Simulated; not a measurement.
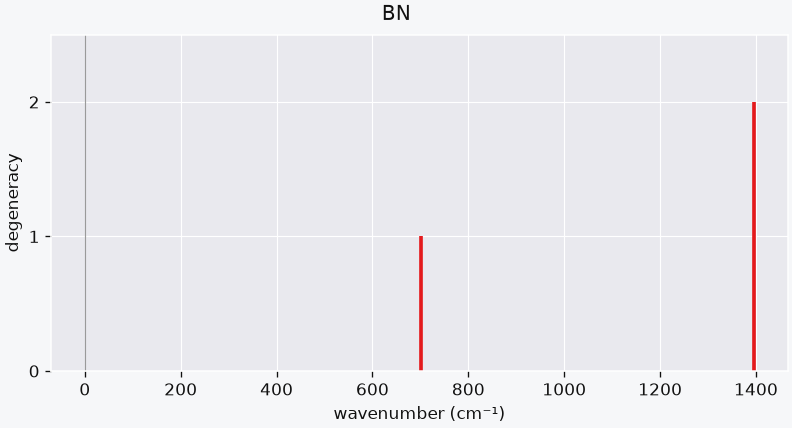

The figure shows the zone-centre optical phonon frequencies (the three acoustic modes are left out) for BN, space group R3m (No. 160).

Starting cell:
```cif
data_structure
_symmetry_space_group_name_H-M 'P 1'
_symmetry_Int_Tables_number 1
_cell_length_a 2.4891
_cell_length_b 2.4891
_cell_length_c 3.2334
_cell_angle_alpha 90.000
_cell_angle_beta 112.637
_cell_angle_gamma 120.000
_cell_volume 15.54
loop_
_atom_site_label
_atom_site_type_symbol
_atom_site_fract_x
_atom_site_fract_y
_atom_site_fract_z
_atom_site_occupancy
B1 B 0.99218 0.99199 0.99556 1
N1 N 0.65597 0.32389 0.99125 1
```

Calculation: harmonic phonon frequencies at the zone centre with atoms at rest in the given cell, without the long-range term of polar modes, the three translations left out, imaginary frequencies are negative; plane waves with PAW datasets, Γ-centred k mesh. Level: PBEsol, no spin polarisation.

- wave cutoff: 420 eV
- k mesh: 12×12×12
- occupations: fixed
- pressure: 8 GPa
- phonon method: linear response

This calculation gives: highest mode 1396.3 cm⁻¹ and lowest optical mode 701.4 cm⁻¹.

Now the cell is compressed by 6.6 % in volume, to 7.26 Å³/atom, with shape and atoms relaxed (pressure 15 GPa against 8). Predict the effect.

The highest mode rises from 1396.3 to 1419.9 cm⁻¹ (+1.7 %) and the lowest optical mode falls from 701.4 to 662.2 cm⁻¹ (−5.6 %). The shift of the highest mode amounts to a Grüneisen parameter of 0.25.

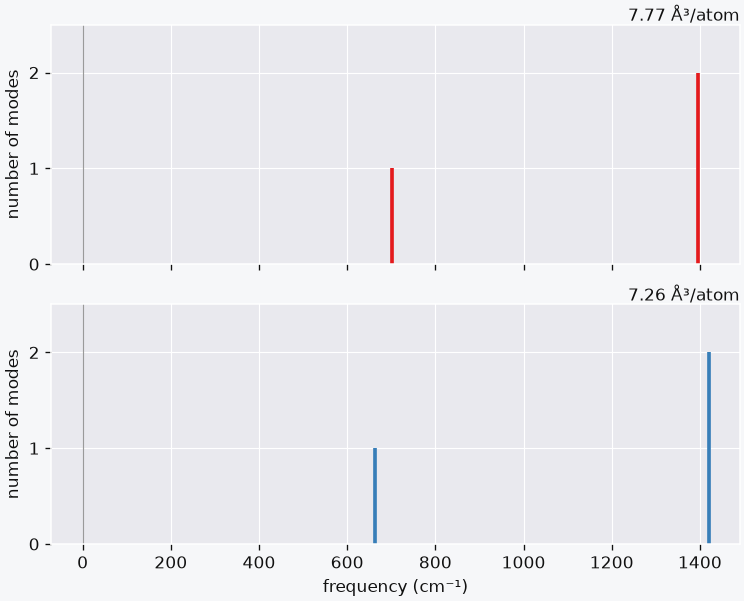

The two results together.

For 7.77 Å³/atom, limits of the calculation: symmetry narrowed by fft grid.

For 7.26 Å³/atom, limits of the calculation: structure snapped to symmetry; symmetry narrowed by fft grid.

Of two timed runs behind this (PBEsol phonon), the shorter took 40 s of wall time and the longer 42 s, on one thread of Intel Xeon 6975P-C (Granite Rapids). Launch command: `dft run input.yaml --threads 1 --pin off --max-ram 3072MiB --backend cpu --events-out ev --progress --plain --runs-dir out`. The hosts were shared with other jobs. The program was a development build.
